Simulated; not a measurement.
Input structure:

```cif
data_structure
_symmetry_space_group_name_H-M 'P 1'
_symmetry_Int_Tables_number 1
_cell_length_a 5.5193
_cell_length_b 5.6608
_cell_length_c 5.5193
_cell_angle_alpha 90.000
_cell_angle_beta 90.000
_cell_angle_gamma 90.000
_cell_volume 172.44
loop_
_atom_site_label
_atom_site_type_symbol
_atom_site_fract_x
_atom_site_fract_y
_atom_site_fract_z
_atom_site_occupancy
As1 As 0.25000 0.25000 0.25000 1
Al1 Al 0.00000 0.00000 0.00000 1
As2 As 0.75000 0.25000 0.75000 1
As3 As 0.75000 0.75000 0.25000 1
As4 As 0.25000 0.75000 0.75000 1
Al2 Al 0.50000 0.00000 0.50000 1
Al3 Al 0.50000 0.50000 0.00000 1
Al4 Al 0.00000 0.50000 0.50000 1
```

> Characterise the structure given above.

The formula is AlAs. Strictly the space group is I-4m2 (No. 119, within 0.01 Å). It is a distorted form of a face-centred cubic structure, space group F-43m (No. 216) within 0.25 Å: zinc blende (sphalerite type). Cell content 4 Al, 4 As; Z = 4. Each As atom has four Al in a tetrahedral arrangement at 2.41 Å around it. The Al atoms are each bonded to four As in a tetrahedral arrangement at 2.41 Å. The bonds build a three-dimensional framework.

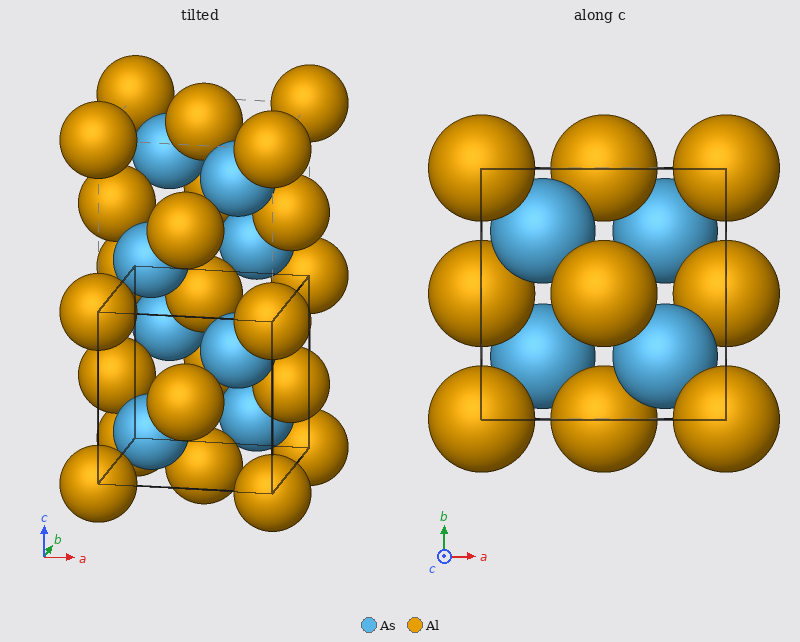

The figure gives a space-filling picture of the atoms, viewed slightly off an axis and along the c axis. One drawn cell (a repeat of the simulation cell) is drawn solid; the view covers 1×1×2 cells.

Starting structure: a structure as deposited in the Crystallography Open Database. The cell was then strained or its atoms displaced on purpose. The program was used for an electronic-structure calculation on it.

At this level of theory the cell isn't at rest (compressed, at 5 GPa), so its distances can differ from those at equilibrium, the more so the softer the solid.

Time and hardware: the r2SCAN single point behind this (2 atoms in its input) took 5.2 s on one thread (processor not recorded). The program was a development build.
